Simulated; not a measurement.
# Single-point calculation of NbIn26P27 (part 2 of 2)

NbIn26P27 (defect cell, 54 atoms in the cell); DFT PBE, scalar-relativistic, plane waves, PAW, spin-polarised; cutoff 420 eV, 1×1×1 k-mesh, Gaussian smearing of 0.05 eV, collinear spins. The structure derives from an entry of the Crystallography Open Database.

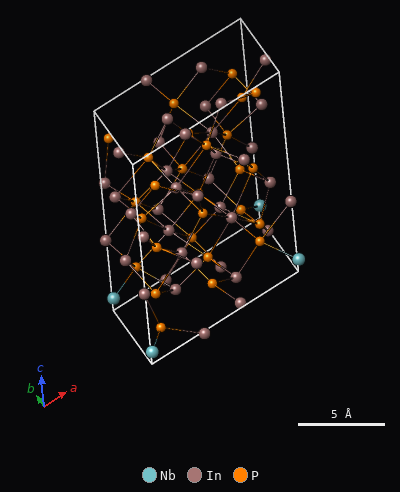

The structure as given in the input (ball-and-stick view of the cell of the calculation, seen slightly off an axis). An atom can appear more than once, as a periodic image.

## Output, continued
```
--- Forces (eV/Å), atoms counted from 1 ---
  atom   1  Nb     0.00038351    -0.01562921    -0.04872287
  atom   2  In    -0.01137747     0.00312590     0.00299959
  atom   3  In    -0.00086956    -0.01021711    -0.07097285
  atom   4  In    -0.00157995    -0.00672262    -0.00093911
  atom   5  In    -0.00024676    -0.01371665    -0.01149697
  atom   6  In     0.02522778     0.00641624     0.00040911
  atom   7  In     0.02434390    -0.02186220     0.02781682
  atom   8  In    -0.01531852     0.01467809     0.01553398
  atom   9  In     0.02526006     0.00741092    -0.00673022
  atom  10  In    -0.00274554    -0.02635067    -0.00555543
  atom  11  In     0.01136118    -0.00227390    -0.01473116
  atom  12  In    -0.00506839    -0.01455430    -0.00025373
  atom  13  In     0.01648449     0.00767321    -0.03193353
  atom  14  In    -0.01225484     0.02533148    -0.01817872
  atom  15  In    -0.02395178    -0.01886984    -0.01720649
  atom  16  In    -0.03971925    -0.00783390    -0.02215229
  atom  17  In    -0.00273620    -0.02706123    -0.00848470
  atom  18  In     0.03045565    -0.00923660    -0.01099095
  atom  19  In    -0.01629394     0.01610059     0.00593957
  atom  20  In    -0.02456883    -0.02803538     0.02132792
  atom  21  In    -0.04134885     0.00277367     0.02530396
  atom  22  In    -0.02144811    -0.00582319     0.02750300
  atom  23  In    -0.01503118    -0.03047483     0.04116794
  atom  24  In    -0.03065338     0.00787540     0.02026147
  atom  25  In    -0.00995888    -0.01651088     0.00653022
  atom  26  In     0.02795143     0.00335469     0.01831787
  atom  27  In    -0.01077971    -0.00442549     0.00510001
  atom  28  P      0.03748156     0.02851409     0.01807535
  atom  29  P      0.00224490    -0.02991837     0.05956946
  atom  30  P      0.01207456    -0.00579125    -0.00325359
  atom  31  P      0.01127039     0.03612247     0.01535089
  atom  32  P     -0.02164670     0.00915136     0.00791693
  atom  33  P      0.01059987     0.01108153     0.01512628
  atom  34  P      0.02663348    -0.00034996    -0.00703477
  atom  35  P     -0.01406825    -0.03456539     0.01697362
  atom  36  P      0.02534658    -0.00159585    -0.01895459
  atom  37  P      0.02512999     0.00192319    -0.00748158
  atom  38  P     -0.00323907    -0.01360340    -0.00566259
  atom  39  P      0.05238768    -0.01517356    -0.03480225
  atom  40  P      0.00925668     0.04329639    -0.02184855
  atom  41  P     -0.01940391     0.01502830     0.01793468
  atom  42  P      0.02962704     0.00158275     0.03609073
  atom  43  P     -0.00229627     0.02103799     0.00640006
  atom  44  P      0.00676059     0.01806589    -0.00842968
  atom  45  P      0.00186196    -0.03128456     0.00846795
  atom  46  P     -0.00688259     0.01447158    -0.05092165
  atom  47  P      0.04304774     0.08885056     0.00992940
  atom  48  P     -0.05418471     0.01482740     0.00440857
  atom  49  P     -0.02476314    -0.01219373    -0.04376395
  atom  50  P     -0.00133145     0.00533997    -0.00292833
  atom  51  P     -0.00600396     0.00458743    -0.02626673
  atom  52  P     -0.00664935     0.00334555    -0.00291715
  atom  53  P     -0.01399548     0.00827226     0.02310476
  atom  54  P      0.00522659    -0.01616429     0.04505495
  max |Σ_I F_I| component: 1.60e-6 eV/Å
--- Band table (eV) ---
  k-point 0 ↑: bands = ["-46.9242", "-23.1092", "-23.0660", "-22.9794", "-6.4584", "-6.4485", "-6.4368", "-6.4238", "-6.4156", "-6.3858", ... 53 levels left out ..., "-6.1121", "-6.1099", "-6.1061", "-6.1031", "-6.1003", "-6.0974", "-6.0931", "-6.0921", "-6.0897", "-6.0886", "-6.0793", "-6.0780", "-6.0751", "-6.0704", "-6.0684", "-6.0665", "-6.0617", "-6.0594", "-6.0581", "-6.0521", "-6.0485", "-6.0465", "-6.0420", "-6.0391", "-6.0360", "-6.0298", "-6.0284", "-6.0265", "-6.0198",
      "-6.0143", "-6.0113", "-6.0098", "-6.0083", "-6.0068", "-6.0017", "-5.9962", "-5.9880", "-5.9834", "-5.9806", "-5.9746", "-5.9722", "-5.9653", "-5.9579", "-5.9533", "-5.9504", "-5.9440", "-5.9414", "-5.9336", "-5.9295", "-5.9215", "-5.9200", "-5.9065", "-5.9029", "-5.8948", "-5.8904", "-5.8847", "-5.8806", "-5.8689", "-5.8483", "-5.8360", "-5.8279", "-5.7484", "-5.7417", "-5.6945", "-5.6885", "-5.6764", "-5.6560", "-5.6385", "-5.6123",
      "-5.5938", "-5.5755", "-5.0053", "-3.4391", "-3.3761", "-2.6448", "-2.6281", "-2.5087", "-2.3649", "-2.3015", "-2.2866", "-2.2552", "-2.0965", "-2.0717", "-1.9792", "-1.8659", "-1.8066", "-1.7010", "-1.3236", "-1.3019", "-1.2584", "-1.1572", "-1.0620", "-1.0067", "-0.9608", "-0.9076", "-0.8557", "-0.7726", "0.0727", "2.0761", "2.1814", "2.2847", "2.2959", "2.3975", "2.5005", "2.5078", "2.5872", "2.6595", "2.7212", "2.7724",
      "2.8369", "2.9221", "2.9545", "3.0088", "3.0795", "3.2364", "3.2920", "3.3355", "3.4395", "3.5053", "3.6010", "3.7163", "3.8453", "3.9865", "4.1167", "4.2069", "4.3589", "4.4282", "4.5169", "4.5819", "4.5962", "4.8018", "4.9519", "5.0397", "5.1147", "5.2325", "5.3486", "5.4341", "5.5629", "5.7557", "5.9117", "5.9241", "5.9414", "6.0362", "6.0934", "6.1224", "6.1803", "6.2244", "6.2510", "6.3615",
      "6.3784", "6.3899", "6.4615", "6.4907", "6.5277", "6.5865", "6.6340", "6.6710", "6.7176", "6.7519", "6.8209", "6.8431", "6.8552", "6.9569", "7.0164", "7.0734", "7.0919", "7.1667", "7.2157", "7.2432", "7.3486", "7.4344", "7.5050", "7.5276", "7.5879", "7.6686", "7.7153", "7.8226", "7.9006", "8.0666", "8.1571", "8.7010", "8.7777", "8.8230", "8.9512", "8.9944", "9.2256", "9.2598", "9.3369", "9.4224",
      "9.5292", "9.6246", "9.7077", "9.7862", "9.8973", "9.9495", "10.0199", "10.1134", "10.1641", "10.2375", "10.2911"]
  k-point 0 ↓: bands = ["-46.9242", "-23.1092", "-23.0660", "-22.9794", "-6.4584", "-6.4485", "-6.4368", "-6.4238", "-6.4156", "-6.3858", ... 53 levels left out ..., "-6.1121", "-6.1099", "-6.1061", "-6.1031", "-6.1003", "-6.0974", "-6.0931", "-6.0921", "-6.0897", "-6.0886", "-6.0793", "-6.0780", "-6.0751", "-6.0704", "-6.0684", "-6.0665", "-6.0617", "-6.0594", "-6.0581", "-6.0521", "-6.0485", "-6.0465", "-6.0420", "-6.0391", "-6.0360", "-6.0298", "-6.0284", "-6.0265", "-6.0198",
      "-6.0143", "-6.0113", "-6.0098", "-6.0083", "-6.0068", "-6.0017", "-5.9962", "-5.9880", "-5.9834", "-5.9806", "-5.9746", "-5.9722", "-5.9653", "-5.9579", "-5.9533", "-5.9504", "-5.9440", "-5.9414", "-5.9336", "-5.9295", "-5.9215", "-5.9200", "-5.9065", "-5.9029", "-5.8948", "-5.8904", "-5.8847", "-5.8806", "-5.8689", "-5.8483", "-5.8360", "-5.8279", "-5.7484", "-5.7417", "-5.6945", "-5.6885", "-5.6764", "-5.6560", "-5.6385", "-5.6123",
      "-5.5938", "-5.5755", "-5.0053", "-3.4391", "-3.3761", "-2.6448", "-2.6281", "-2.5087", "-2.3649", "-2.3015", "-2.2866", "-2.2552", "-2.0965", "-2.0717", "-1.9792", "-1.8659", "-1.8066", "-1.7010", "-1.3236", "-1.3019", "-1.2584", "-1.1572", "-1.0620", "-1.0067", "-0.9608", "-0.9076", "-0.8557", "-0.7726", "0.0727", "2.0761", "2.1814", "2.2847", "2.2959", "2.3975", "2.5005", "2.5078", "2.5872", "2.6595", "2.7212", "2.7724",
      "2.8369", "2.9221", "2.9545", "3.0088", "3.0795", "3.2364", "3.2920", "3.3355", "3.4395", "3.5053", "3.6010", "3.7163", "3.8453", "3.9865", "4.1167", "4.2069", "4.3589", "4.4282", "4.5169", "4.5819", "4.5962", "4.8018", "4.9519", "5.0397", "5.1147", "5.2325", "5.3486", "5.4341", "5.5629", "5.7557", "5.9117", "5.9241", "5.9414", "6.0362", "6.0934", "6.1224", "6.1803", "6.2244", "6.2510", "6.3615",
      "6.3784", "6.3899", "6.4615", "6.4907", "6.5277", "6.5865", "6.6340", "6.6710", "6.7176", "6.7519", "6.8209", "6.8431", "6.8552", "6.9569", "7.0164", "7.0734", "7.0919", "7.1667", "7.2157", "7.2432", "7.3486", "7.4344", "7.5050", "7.5276", "7.5879", "7.6686", "7.7153", "7.8226", "7.9006", "8.0666", "8.1571", "8.7010", "8.7777", "8.8230", "8.9512", "8.9944", "9.2256", "9.2598", "9.3369", "9.4224",
      "9.5292", "9.6246", "9.7077", "9.7862", "9.8973", "9.9495", "10.0199", "10.1134", "10.1641", "10.2375", "10.2911"]
--- Löwdin populations: 54 sites ---
  site symbol       q [e]    m [muB]
     0     Nb     12.6528    -0.0000
     1     In     12.8079    -0.0000
     2     In     12.7469    -0.0000
     3     In     12.7554    -0.0000
     4     In     12.6848    -0.0000
     5     In     12.7642    -0.0000
     6     In     12.7744    -0.0000
     7     In     12.7377    -0.0000
     8     In     12.7131    -0.0000
     9     In     12.7113    -0.0000
    10     In     12.8216     0.0000
    11     In     12.7525    -0.0000
    12     In     12.7241    -0.0000
    13     In     12.7408     0.0000
    14     In     12.7054    -0.0000
    15     In     12.6902    -0.0000
    16     In     12.8542    -0.0000
    17     In     12.6985    -0.0000
    18     In     12.7302     0.0000
    19     In     12.7352    -0.0000
    20     In     12.6818    -0.0000
    21     In     12.7515    -0.0000
    22     In     12.7581    -0.0000
    23     In     12.7070     0.0000
    24     In     12.7225    -0.0000
    25     In     12.6873    -0.0000
    26     In     12.7590    -0.0000
    27      P      5.1411     0.0000
    28      P      5.2375     0.0000
    29      P      5.0798     0.0000
    30      P      5.2295     0.0000
    31      P      5.2486     0.0000
    32      P      5.2367     0.0000
    33      P      5.1660     0.0000
    34      P      5.2515     0.0000
    35      P      4.9583     0.0000
    36      P      5.2560    -0.0000
    37      P      5.1913    -0.0000
    38      P      5.2681     0.0000
    39      P      5.2703     0.0000
    40      P      5.3183    -0.0000
    41      P      5.2507     0.0000
    42      P      5.2853     0.0000
    43      P      5.2762     0.0000
    44      P      5.2373     0.0000
    45      P      5.1750     0.0000
    46      P      5.2726    -0.0000
    47      P      4.9282     0.0000
    48      P      5.2602     0.0000
    49      P      5.2340     0.0000
    50      P      5.2375     0.0000
    51      P      5.0817     0.0000
    52      P      5.2639    -0.0000
    53      P      5.2411     0.0000
  spilling = 0.003158 (of n_electrons = 486.000000)
--- Band densities, each state counted as filled ---
  window                                       electrons  max residual (eV)  cut levels
  e_range: [-0.87, -0.26]            7.000000 + 7.000000             2.0e-6           0
  e_range: [0.26, 0.87]              7.000000 + 7.000000             1.9e-6           0
  e_range: [0.24, 0.6]               5.000000 + 5.000000             1.2e-6           0
```

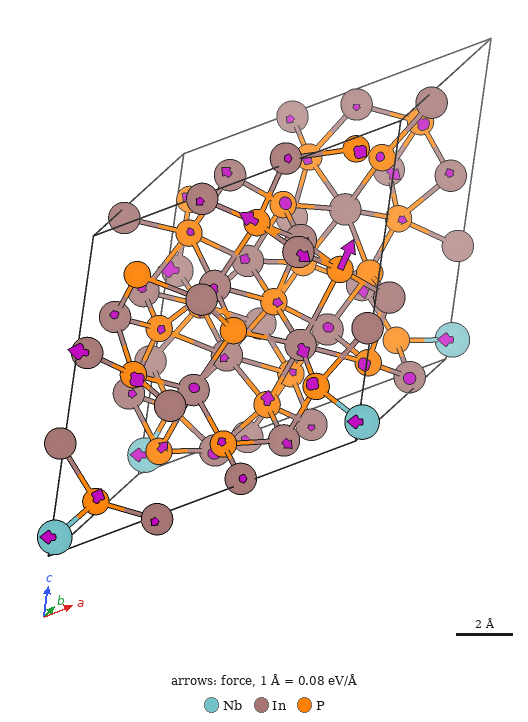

Forces on the atoms as pink arrows (ball-and-stick view of the cell of the calculation, seen slightly off an axis); the smallest are left out. The largest act on P47 (0.10 eV/Å); In3 (0.07 eV/Å); P29, P39 (0.07 eV/Å); P48 (0.06 eV/Å), among others. Atoms are counted from 1 in the order of the input and aren't labelled in the picture. 

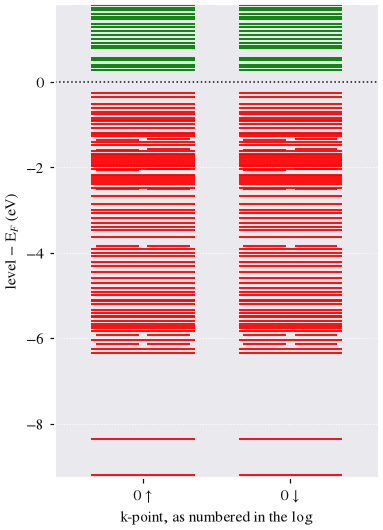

Kohn–Sham levels near the Fermi level (dotted) at the few k-points that the log prints; levels within 0.02 eV of each other stand side by side. Among these points the highest filled and lowest empty levels are 0.54 eV apart, which is the gap on the mesh.

Timing: the run behind this (54 atoms in its input, 3 SCF iterations) took 2.3 min of wall time on 8 threads of Arm Neoverse N1, with a peak memory of 3.4 GiB. Launch command: `dft run input.yaml --threads 8 --pin off --max-ram 16384MiB --backend cpu --events-out ev --progress --plain --runs-dir out`. The host was shared with other jobs. The program was a development build.
